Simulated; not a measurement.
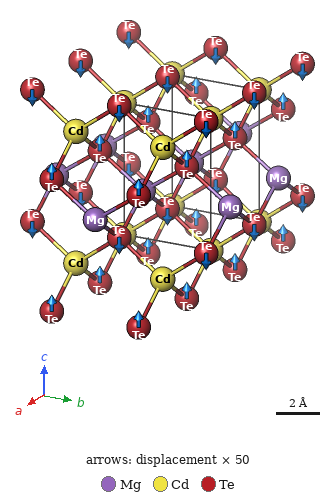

A relaxation of a crystal of MgCdTe$_{2}$ (built on the database structure type). The starting structure is drawn; blue arrows show the displacements (the part carried along by the change of the cell is left out), magnified 50 times.

Style: ball-and-stick. Shown: the cell of the calculation, repeated 2 × 1 × 1 with one cell outlined, from a free direction.

All numbers below come from DFT, PBEsol, plane waves, PAW. Set-up: plane-wave cutoff 420 eV; k-point mesh 6 × 6 × 4; occupations fermi dirac; smearing width 0.02 eV; no spin polarisation; cell and atoms relaxed; force threshold 0.005 eV/Å.

### Which element moves most?

Tellurium: up to 0.017 Å, against 0.000 Å for cadmium.

### Describe the change and its energy.

Over 3 accepted moves (4 points after the start) the energy falls by 9.0 meV per atom. Largest force component: 0.14 eV/Å at the start, 0.0038 eV/Å at the end. The pressure goes from −1.62 to 0.00 GPa. The SCF was repeated once at an unchanged geometry on a basis and grid sized afresh for the cell, which shifted the energy by 0.2 meV per atom at most. The largest moves relative to the cell, 0.017 Å, are those of Te atoms. Cd and Mg stay in place. The drawn cell changes as follows: a = b 4.649 → 4.580 Å (−1.5 %), c 6.538 → 6.436 Å (−1.6 %); the volume changes by −4.5 %. Some distances before and after: Cd–Te 2.865 → 2.812 Å, Mg–Te 2.819 → 2.786 Å. The space group stays P-4m2 (No. 115).

Timing: the PBEsol relaxation behind this (4 atoms in its input) took 14 s of wall time on 2 threads of Intel Xeon 6975P-C (Granite Rapids), with a peak memory of 0.5 GiB. Command: `dft run input.yaml --threads 2 --pin off --max-ram 2211MiB --backend cpu --events-out ev --progress --plain --runs-dir out`. The host was shared with other jobs. The program was a development build.
